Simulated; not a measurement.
# Run report: LaIn31Sb32 (charge +1), single-point calculation (part 1 of 3)

The run: single-point calculation of LaIn31Sb32 (defect cell, 64 atoms in the cell, total charge +1). Method and program: DFT PBE, scalar-relativistic, plane waves, PAW, spin-polarised.

The structure derives from a Materials Project entry.

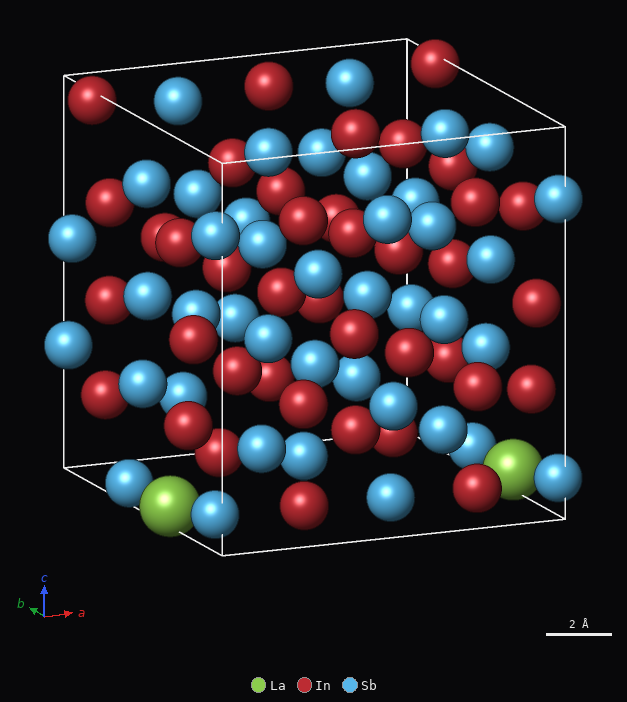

The structure as given in the input (spheres-only view of the cell of the calculation, seen slightly off an axis). An atom can appear more than once, as a periodic image.

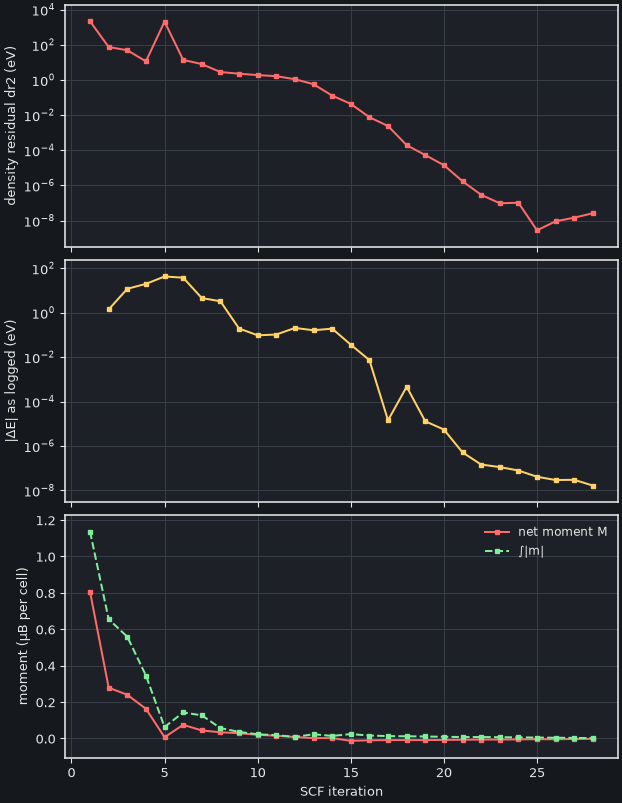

Convergence of the self-consistent field: density residual dr2, size of the energy change and magnetic moment against the SCF iteration. The residual falls unevenly and jumps up by a factor of two or more 2 times on the way down. The net moment goes from 0.8 to 0.0 μB per cell, and ∫|m| falls to zero.

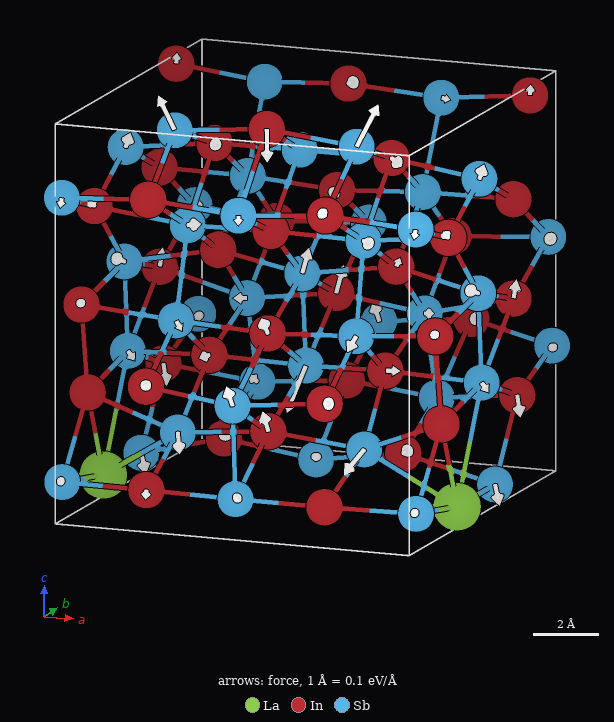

Forces on the atoms as white arrows (ball-and-stick view of the cell of the calculation, seen slightly off an axis). The largest act on Sb45 (0.17 eV/Å); Sb62 (0.16 eV/Å); Sb59 (0.13 eV/Å); Sb40 (0.12 eV/Å), among others. Atoms are counted from 1 in the order of the input and aren't labelled in the picture. 

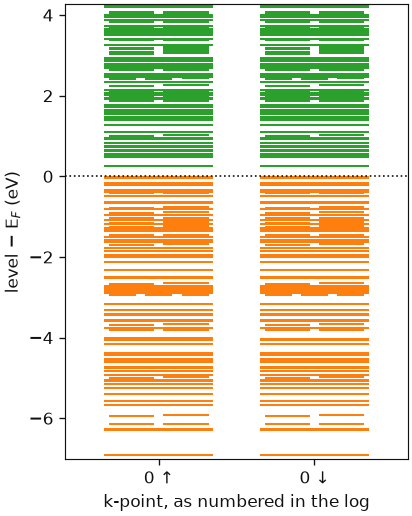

Kohn–Sham levels near the Fermi level (dotted) at the few k-points that the log prints; levels within 0.02 eV of each other stand side by side. The system is metallic on the full mesh.

The input that produced these results follows, with the program's output.

Input file:
```yaml
crystal:
  lattice:
    - [11.706156, 0.0, 0.0]
    - [0.0, 12.317744, 0.0]
    - [0.0, 0.0, 12.643168]
  atoms:
    - { symbol: La, position: [-0.0002619161, 0.3281816722, 0.0527091885], spin: 0.5 }
    - { symbol: In, position: [0.2487824465, 0.0208296747, 0.0998076171] }
    - { symbol: In, position: [0.498829088, 0.2384837753, -0.0238604673] }
    - { symbol: In, position: [0.7523190878, 0.0204445836, 0.097077328] }
    - { symbol: In, position: [0.000558787, 0.8227840858, -0.0238471608] }
    - { symbol: In, position: [0.0014514625, 0.2171111363, 0.2825361342], spin: 0.5 }
    - { symbol: In, position: [0.2469806718, 0.5538224192, 0.1157114434] }
    - { symbol: In, position: [0.5005597712, 0.7908164264, -0.0271268948] }
    - { symbol: In, position: [0.2470392048, 0.0219166869, 0.3580074592] }
    - { symbol: In, position: [0.501106073, 0.2437585497, 0.2195125109] }
    - { symbol: In, position: [0.7537869267, 0.5533944474, 0.1189227343] }
    - { symbol: In, position: [0.7536298494, 0.0186140677, 0.3561952072] }
    - { symbol: In, position: [-0.0002233506, 0.7374766657, 0.244802434] }
    - { symbol: In, position: [-0.000659708, 0.1800013292, 0.5100538415] }
    - { symbol: In, position: [0.2500973644, 0.4468537652, 0.3476387897] }
    - { symbol: In, position: [0.499770228, 0.7816903217, 0.2330143715] }
    - { symbol: In, position: [0.2501748302, -0.0967577897, 0.5856730382] }
    - { symbol: In, position: [0.4986863394, 0.2458794826, 0.4636811528] }
    - { symbol: In, position: [0.7493152076, 0.4423131644, 0.3487878365] }
    - { symbol: In, position: [0.7499401839, -0.0953683151, 0.5868223626] }
    - { symbol: In, position: [-7.91386e-05, 0.7122457248, 0.4915277815] }
    - { symbol: In, position: [0.0002013513, 0.2671233768, 0.7378925841], spin: 0.5 }
    - { symbol: In, position: [0.2490298009, 0.5101378502, 0.5966835595] }
    - { symbol: In, position: [0.5000401528, 0.7087505478, 0.4666489134] }
    - { symbol: In, position: [0.2499732233, 0.0304215583, 0.823744528] }
    - { symbol: In, position: [0.5010855916, 0.2604876212, 0.7170020462] }
    - { symbol: In, position: [0.7511714392, 0.5122397462, 0.5941511164] }
    - { symbol: In, position: [0.7510669664, 0.0294414383, 0.8242513401] }
    - { symbol: In, position: [0.0002851857, 0.7100570548, 0.7407336654] }
    - { symbol: In, position: [0.2512171693, 0.4792041767, 0.8705614694] }
    - { symbol: In, position: [0.5002992923, 0.7140619302, 0.7228499095] }
    - { symbol: In, position: [0.7501605586, 0.4824077834, 0.8718783232] }
    - { symbol: Sb, position: [0.0004632789, 0.0461533422, 0.0947386005], spin: 0.5 }
    - { symbol: Sb, position: [0.5007384638, 0.0209399372, 0.097221977] }
    - { symbol: Sb, position: [-0.0001685209, 0.5861592101, 0.0535524557], spin: 0.5 }
    - { symbol: Sb, position: [0.0006753582, -0.0269232598, 0.3187151695] }
    - { symbol: Sb, position: [0.2368176071, 0.2644425786, 0.1913345101] }
    - { symbol: Sb, position: [0.5007316986, 0.570223893, 0.0798307983] }
    - { symbol: Sb, position: [0.5000819886, 0.0019587033, 0.3343781559] }
    - { symbol: Sb, position: [0.7647120621, 0.262102282, 0.1912153632] }
    - { symbol: Sb, position: [-0.0016716642, 0.498369905, 0.3266566353] }
    - { symbol: Sb, position: [0.2469922679, 0.7823781187, 0.2087847184] }
    - { symbol: Sb, position: [0.0004173814, -0.0520644007, 0.5959324014] }
    - { symbol: Sb, position: [0.2430974983, 0.2361878009, 0.4779225697] }
    - { symbol: Sb, position: [0.5010668283, 0.5002793719, 0.3295495917] }
    - { symbol: Sb, position: [0.7531687996, 0.7836859262, 0.2091189933] }
    - { symbol: Sb, position: [0.4997347335, -0.0683542675, 0.5955341187] }
    - { symbol: Sb, position: [0.7542682326, 0.2321642519, 0.47976585] }
    - { symbol: Sb, position: [0.0001068433, 0.4706918956, 0.5561762078] }
    - { symbol: Sb, position: [0.2494836211, 0.7055872468, 0.4346525416] }
    - { symbol: Sb, position: [0.0005048082, 0.0436958623, 0.8061090834] }
    - { symbol: Sb, position: [0.2528209716, 0.2928090031, 0.7046721712] }
    - { symbol: Sb, position: [0.5000161045, 0.4773151327, 0.5646197621] }
    - { symbol: Sb, position: [0.7504336052, 0.7091680039, 0.4355311492] }
    - { symbol: Sb, position: [0.5004472105, 0.0413064154, 0.8015507723] }
    - { symbol: Sb, position: [0.7484305524, 0.2962282159, 0.7044704293] }
    - { symbol: Sb, position: [0.0004640202, 0.4782118491, 0.8407241565] }
    - { symbol: Sb, position: [0.2527076439, 0.7021419648, 0.741314916] }
    - { symbol: Sb, position: [0.2417447477, 0.2310769489, 0.9542394075], spin: 0.5 }
    - { symbol: Sb, position: [0.501115191, 0.4571208698, 0.8782102069] }
    - { symbol: Sb, position: [0.747753022, 0.7016170437, 0.7403235892] }
    - { symbol: Sb, position: [0.7562777351, 0.2307127366, 0.9543573421], spin: 0.5 }
    - { symbol: Sb, position: [0.2507279182, 0.8223790521, 0.951104648] }
    - { symbol: Sb, position: [0.750501328, 0.8207546624, 0.9510599435] }
magnetization:
  spin_polarized: true
total_charge: 1
basis:
  ecutwfc: 420
  fft_grid_basis: typed
kpoints:
  mp_grid: { grid: [1, 1, 1] }
hamiltonian:
  xc: pbe
  pseudopotentials: { kind: paw }
scf:
  occupations: { method: gaussian, width: 0.05 }
output:
  forces: true
  stress: false
  eigenvalues: true
  bader: true
  write_density: true
  volumetric_format: npy
  populations: true
```

Launched with:
```bash
dft run input.yaml --threads 8 --pin off --max-ram 16384MiB --backend cpu --events-out ev --progress --plain --runs-dir out
```

Log:
```
La: projections on atomic orbitals take those of the free atom [Kr 4d10] 4f0 5s2 5p6 5d1 6s2, of charge +0.00 (hamiltonian.pseudopotentials.projection_atoms); the dataset's partial waves leave at most 1.9e-5 of an orbital's norm unspanned inside its sphere
Engine: dft, aarch64-unknown-linux-gnu
Pseudopotentials: kind: paw
Pseudopotential: La, paw, valence charge 11, recommended cutoff 420 eV (normal), La.paw
Pseudopotential: In, paw, valence charge 13, recommended cutoff 420 eV (normal), In.paw
Pseudopotential: Sb, paw, valence charge 15, recommended cutoff 420 eV (normal), Sb.paw
Functional definition: PBE
  parameter kappa = 0.804
  parameter beta = 0.06672455060314922
  exchange = pbe_x(kappa = kappa, mu = beta*pi^2/3)
  correlation = pbe_c(beta = beta)
Crystal: 64 atoms, lattice volume = 1823.062 Å³
Basis set: ecut = 420 eV, 35641 PW (Γ), exchange–correlation on 160×180×180 points (8 copies of the dense FFT grid, shifted against one another)
Bands: 538, of which v1, the nominal top of the filled ones, is band 447 counted from 1 (446 counted from 0)
Symmetry: 1 space group operations
Space group: P1 (ITA 1), of the structure as read, at distance tolerance 1.2e-4 Å
Magnetic group: BNS 1.1 (UNI 1), of the structure as read, at distance tolerance 1.2e-4 Å
k-points: 1
Non-local potential: La, projectors of the file, l = 0: 3, l = 1: 2, l = 2: 2, l = 3: 3
Non-local potential: In, projectors of the file, l = 0: 2, l = 1: 2, l = 2: 2, l = 3: 2
Non-local potential: Sb, projectors of the file, l = 0: 2, l = 1: 2, l = 2: 2, l = 3: 2
PAW form: soft (Blöchl's): semilocal exchange-correlation on the pseudo side does not see the compensation charge
PAW one-centre angular grid: La, 590 points (default); XC on 64 Gauss nodes
PAW one-centre angular grid: In, 590 points (default); XC on 64 Gauss nodes
PAW one-centre angular grid: Sb, 590 points (default); XC on 64 Gauss nodes
Initial density: superposition of atomic densities (chi_scale 0.1, normalization cell, long waves kept (reshape's long-wave potential 0.19 eV rms))
Starting moments: Σ|m| = 3.5 μB on 7 of 64 sites
Initial wavefunctions: pseudopotential atomic-orbital guess
Functional: x = pbe(κ = 0.804, μ = 0.2195149727645171), c = pbe(β = 0.06672455060314922)
```

The run behind this (64 atoms in its input) took 6.5 min of wall time on 8 threads of Arm Neoverse V2, with a peak memory of 5 GiB. The host was shared, so the time is rough. The program was a development build.
